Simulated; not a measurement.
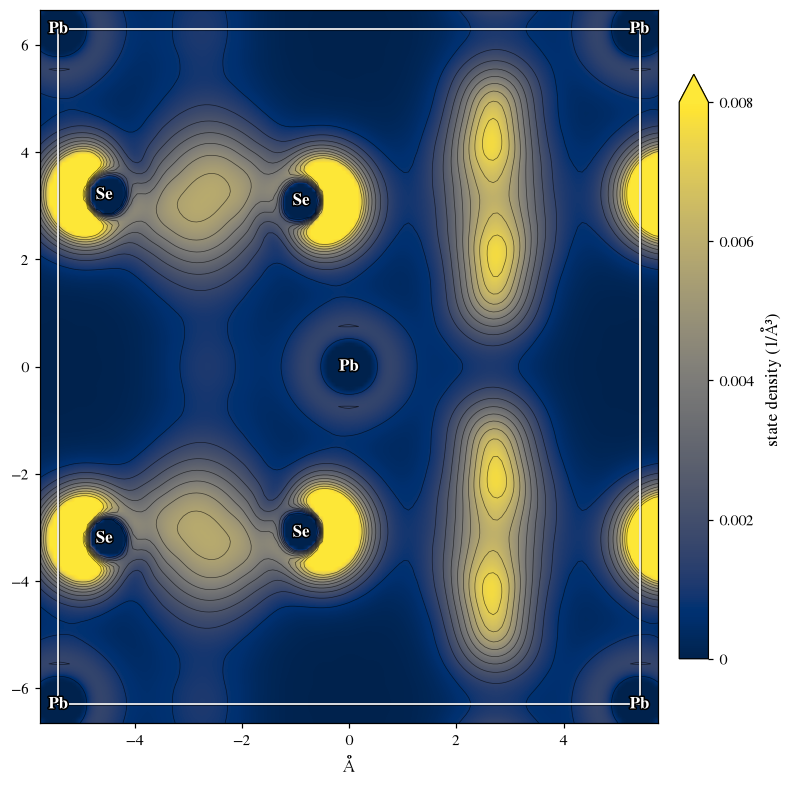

Figure 1: Ga$_{2}$PbSe$_{4}$. Density of the Kohn–Sham states from −5.8 to −3.9 eV about the valence-band maximum (the lower third of the upper valence band), scaled to one electron a cell: a map on the (101) plane of the conventional cell.

Space group Cccm; not relaxed (largest force 0.3 eV/Å). Spin-orbit coupling, left out here, splits and shifts the levels of such heavy elements, by tenths of an eV up to several eV. The cell comes from a database of computed structures, not from a measurement.

All numbers below come from DFT PBE, scalar-relativistic, plane waves, PAW.

Core electrons are frozen (PAW), so the fields are smoothed inside the atomic spheres.

### Which atoms and orbitals make up these states?

Projected on a minimal set of atomic orbitals (Löwdin), they are Se 4p (45 %), Ga 4s (35 %) and Se 4s (10 %).
In space (atomic cells sized by Bader volumes) the density divides as Se about 65 %, Ga about 30 % and Pb little.

Run times: of two timed runs behind this (inputs of 14 atoms), the shorter took 64 s of wall time and the longer 1.9 min, on 4 threads of Arm Neoverse N1. The hosts were shared, and the program was a development build.
